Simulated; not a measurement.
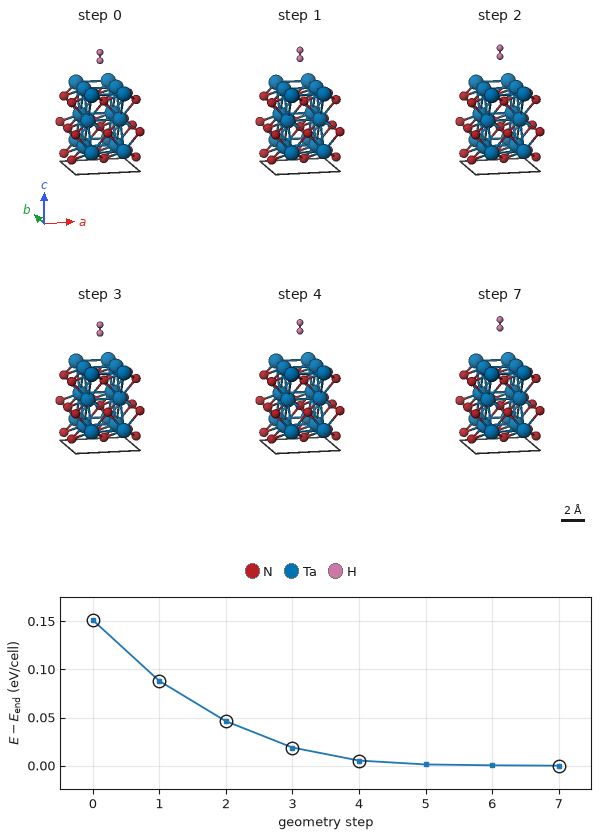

Frames of a constrained relaxation of a slab of composition Ta6HN6 (cut from the P-6m2 phase), marked on the history of the run. The picture is a ball-and-stick view of the cell of the calculation, outlined in the plane, without the vacuum (origin shifted), seen slightly off an axis.

Case: 1 H2 a cell, upright, over a hollow Ta-Ta site. The slab is the (1 0 0) face of TaN with H2 on it. 12 atoms are held fixed.

Theory: DFT PBE+D3(BJ), scalar-relativistic, plane waves, PAW. Settings: plane-wave cutoff 420 eV; k-point mesh 3 × 3 × 1; occupations gaussian; smearing width 0.1 eV; no spin polarisation; dipole correction; atoms relaxed in a fixed cell; force threshold 0.04 eV/Å; at most 100 steps.

Describe the path.

Answer. Over 7 geometry steps the energy falls by 0.151 eV per cell of the calculation. The largest force component left free by the constraints goes from 0.53 to 0.012 eV/Å. The largest moves, 1.04 Å, are those of H atoms. N and Ta stay in place. The cell doesn't change. The run took 2.1 min on 4 threads of Arm Neoverse V2 (shared host), peak memory 2.1 GiB. From step 0 to 1: an H atom moves most (0.20 Å), energy −63.3 meV per cell of the calculation. From step 1 to 2: H atoms move most (0.19 Å), energy −41.8 meV per cell of the calculation. From step 2 to 3: H atoms move most (0.19 Å), energy −27.3 meV per cell of the calculation. From step 3 to 4: H atoms move most (0.20 Å), energy −13.5 meV per cell of the calculation. From step 4 to 7: H atoms move most (0.26 Å), energy −5.3 meV per cell of the calculation.

Limits of the set-up: the periodic images lie only 5.8 Å apart, so the values are limited by the cell's size.
